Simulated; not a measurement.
Given this structure:

```cif
data_structure
_symmetry_space_group_name_H-M 'A m m 2'
_symmetry_Int_Tables_number 38
_cell_length_a 3.9634
_cell_length_b 5.7162
_cell_length_c 5.7484
_cell_angle_alpha 90.000
_cell_angle_beta 90.000
_cell_angle_gamma 90.000
_cell_volume 130.23
loop_
_atom_site_label
_atom_site_type_symbol
_atom_site_symmetry_multiplicity
_atom_site_Wyckoff_symbol
_atom_site_fract_x
_atom_site_fract_y
_atom_site_fract_z
_atom_site_occupancy
Ba1 Ba 2 a 0.00000 0.50000 0.50502 1
Ti1 Ti 2 b 0.50000 0.50000 0.02057 1
O1 O 4 e 0.50000 0.74305 0.23368 1
O2 O 2 a 0.00000 0.50000 0.98694 1
```

### Summarise the structure in words.

It has the composition BaTiO3. Its lattice is base-centred orthorhombic, its space group Amm2 (No. 38). Atoms per cell: 10 (2 Ba, 2 Ti, 6 O). Ba sits among twelve O in a distorted cuboctahedral arrangement at 2.77 to 2.98 Å. Each Ti atom is coordinated by six O in a distorted octahedral arrangement at 1.85 to 2.21 Å. The O atoms are each bonded to four Ba and two Ti in a distorted octahedral arrangement (2.77 to 2.98 Å to Ba, 1.85 to 2.21 Å to Ti). The bonds build a three-dimensional framework.

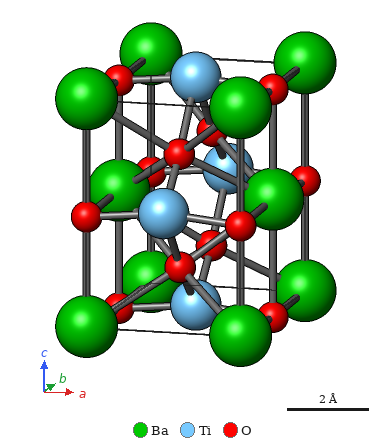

Shown here is a ball-and-stick view of the crystal, taken slightly off an axis. The parallelepiped is the conventional unit cell.

The cell started as a structure listed in the Materials Project. A relaxation with DFT r2SCAN, scalar-relativistic, plane waves, PAW gave the geometry drawn.

Cost: the r2SCAN cell relaxation behind this (5 atoms in its input) needed 2.6 min of wall time on one thread of Intel Xeon Platinum 8259CL (Skylake/Cascade Lake), with a peak memory of 0.56 GiB. Command: `dft run input.yaml --threads 1 --pin off --max-ram 2560MiB --backend cpu --events-out ev --progress --plain --runs-dir out`. The host was shared, and the program was a development build.
